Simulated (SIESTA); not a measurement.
**Energy of TiAu$_{4}$ along an even scaling of the cell**

System: TiAu$_{4}$ (I4/m, 5 atoms in the cell).
Method: Kohn-Sham DFT of a periodic cell, PBEsol, PseudoDojo 0.4 standard, converted to PSML, no spin polarisation (SIESTA 5.4.2).

The 7 runs differ only in the geometry, by an even scaling of the cell at fixed fractional positions. The structure derives from a Materials Project entry.

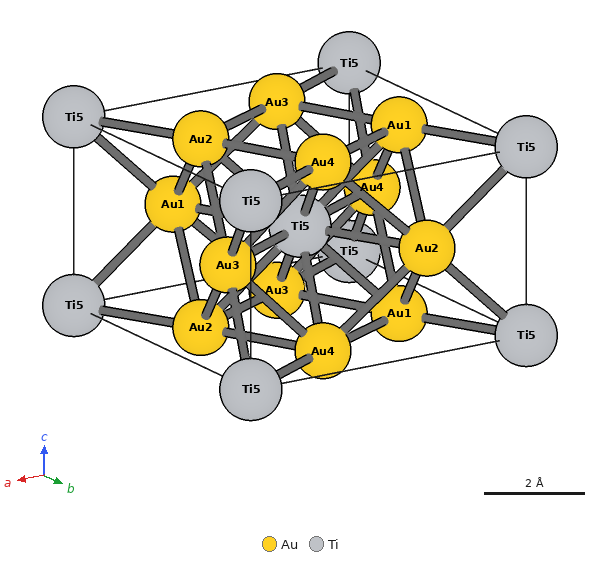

Figure 1. The structure of run 4 (ball-and-stick view of the cell 2 times as large as that of the calculation, set on its symmetry axes, seen at an oblique angle; atoms are numbered from 1 in the order of the input). An atom can appear more than once, as a periodic image.

## Input of run 4
```
SystemName                      TiAu4
SystemLabel                     TiAu4
NumberOfSpecies                 2
NumberOfAtoms                   5
%block ChemicalSpeciesLabel
  1  79 Au
  2  22 Ti
%endblock ChemicalSpeciesLabel

LatticeConstant                 1.0 Ang
%block LatticeVectors
    -3.2748298730     3.2748298730     1.9818291383
     3.2748298730    -3.2748298730     1.9818291383
     3.2748298730     3.2748298730    -1.9818291383
%endblock LatticeVectors
AtomicCoordinatesFormat         Fractional
%block AtomicCoordinatesAndAtomicSpecies
     0.3951329600     0.2071385800     0.6022715400  1  Au
     0.6048670400     0.7928614200     0.3977284600  1  Au
     0.7928614200     0.3951329600     0.1879943800  1  Au
     0.2071385800     0.6048670400     0.8120056200  1  Au
     0.0000000000     0.0000000000     0.0000000000  2  Ti
%endblock AtomicCoordinatesAndAtomicSpecies

%block kgrid.MonkhorstPack
    8   0   0  0.0
    0   8   0  0.0
    0   0   8  0.0
%endblock kgrid.MonkhorstPack
XC.Functional                   GGA
XC.Authors                      PBEsol
PAO.BasisSize                   DZP
PAO.EnergyShift                 0.003 Ry
Mesh.Cutoff                     800 Ry
OccupationFunction              FD
ElectronicTemperature           0.05 eV
MaxSCFIterations                120
SCF.MustConverge                false
SCF.Mixer.Method                Pulay
SCF.Mixer.Weight                0.25
SCF.Mixer.History               8
SCF.DM.Tolerance                5.0e-05
SCF.H.Tolerance                 1.0e-03 eV
WriteForces                     true
Charge.Mulliken                 end
%block PAO.Basis
  Au 5
  n=5 0 2
    2.662 0.000
  n=6 0 2
    6.968 0.000
  n=5 1 2
    3.170 0.000
  n=6 1 1
    6.968
  n=5 2 2
    5.436 0.000
  Ti 5
  n=3 0 2
    3.151 0.000
  n=4 0 2
    8.703 0.000
  n=3 1 2
    3.568 0.000
  n=4 1 1
    8.703
  n=3 2 2
    6.267 0.000
%endblock PAO.Basis
```

Command:
```bash
siesta TiAu4.fdf > TiAu4.out 2>&1
```

Lattice vectors (Å) and fractional positions of run 4:
```
  -3.274830    3.274830    1.981829
   3.274830   -3.274830    1.981829
   3.274830    3.274830   -1.981829
Au  0.395133  0.207139  0.602272
Au  0.604867  0.792861  0.397728
Au  0.792861  0.395133  0.187994
Au  0.207139  0.604867  0.812006
Ti  0.000000  0.000000  0.000000
```

Run 2 differs from it as follows:
```diff
-    -3.2748298730     3.2748298730     1.9818291383
-     3.2748298730    -3.2748298730     1.9818291383
-     3.2748298730     3.2748298730    -1.9818291383
+    -3.2305699897     3.2305699897     1.9550443801
+     3.2305699897    -3.2305699897     1.9550443801
+     3.2305699897     3.2305699897    -1.9550443801
```

## Results, with one run withheld

| run | volume per atom (Å³) | free energy per atom, from the lowest run given (meV) | pressure (GPa) |
| --- | --- | --- | --- |
| 1 | 15.983 | 13.68 | 7.55 |
| 2 | 16.323 | ? | ? |
| 3 | 16.663 | 0.00 | −0.68 |
| 4 | 17.003 | 4.97 | −3.94 |
| 5 | 17.343 | 16.54 | −6.90 |
| 6 | 17.683 | 34.03 | −9.50 |
| 7 | 18.024 | 56.61 | −11.68 |

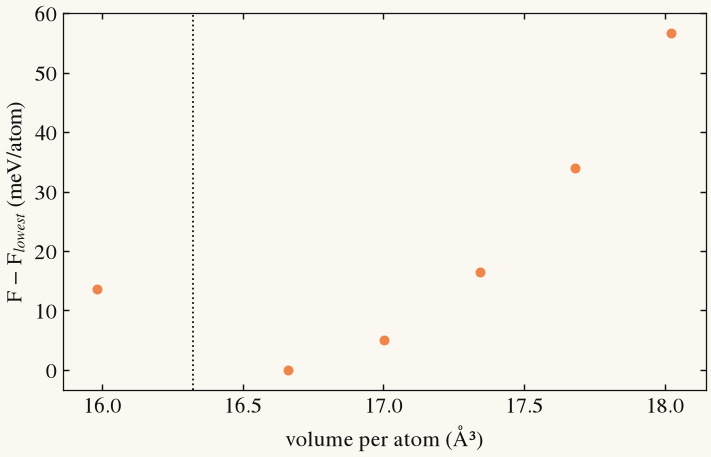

Figure 2. Free energy per atom of the runs given; the dotted line marks run 2.

Fit the runs given and predict run 2.

A cubic polynomial in V^(−2/3) (the Birch–Murnaghan form), fitted to the 6 runs given, misses them by at most 0.03 meV per atom. With x = V^(−2/3) − 0.15070 Å⁻², it reads F = 7.442 − 5085 x + 8.4307e+05 x² + 3.5753e+06 x³ (meV per atom). At run 2 it gives 2.55 meV per atom, and the run itself gives 2.47. The slope of the fit gives a pressure −dF/dV of 3.14 GPa there, and the run prints 3.12 GPa. The fit has its minimum at 16.602 Å³ per atom, where V d²F/dV² gives 177 GPa. Cell shape and fractional positions are held, so this is the stiffness under even scaling; the relaxed bulk modulus wasn't computed.

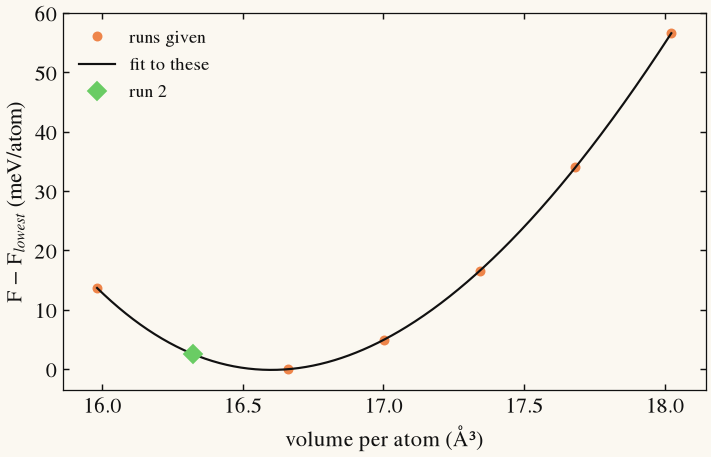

Figure 3. The fit and the withheld run.

## Some lines of the output (run 2)
```
[...]
outcell: Cell volume (Ang**3)        :     81.6159
stepf: Fermi-Dirac step function
siesta: Etot    =    -17603.838706
siesta: FreeEng =    -17603.874043
        iscf     Eharris(eV)        E_KS(eV)     FreeEng(eV)     dDmax    Ef(eV) dHmax(eV)
siesta: E_KS(eV) =           -17659.4039
siesta: E_KS - E_eggbox =    -17659.4039
siesta: Etot    =    -17659.403945
siesta: FreeEng =    -17659.425148
siesta:         Fermi =      -2.650813
siesta: Cell volume =         81.615928 Ang**3
    Orbital volume contribution        =           4.727021 eV
```

Notes: Points of doubt noted for this run: mulliken charges of long orbitals. Spin–orbit coupling is left out, which matters for Au. With a small basis of atomic orbitals these values can differ much from converged plane-wave results.

Timing: 7 timed runs behind this (PBEsol single point; inputs of 5 atoms) took 3.3 to 4.2 min of wall time each (median 3.6 min), on one thread of Arm Neoverse V1. Launch command of the longest: `siesta < TiAu4.fdf > TiAu4.out 2>&1`. The hosts were shared with other jobs.
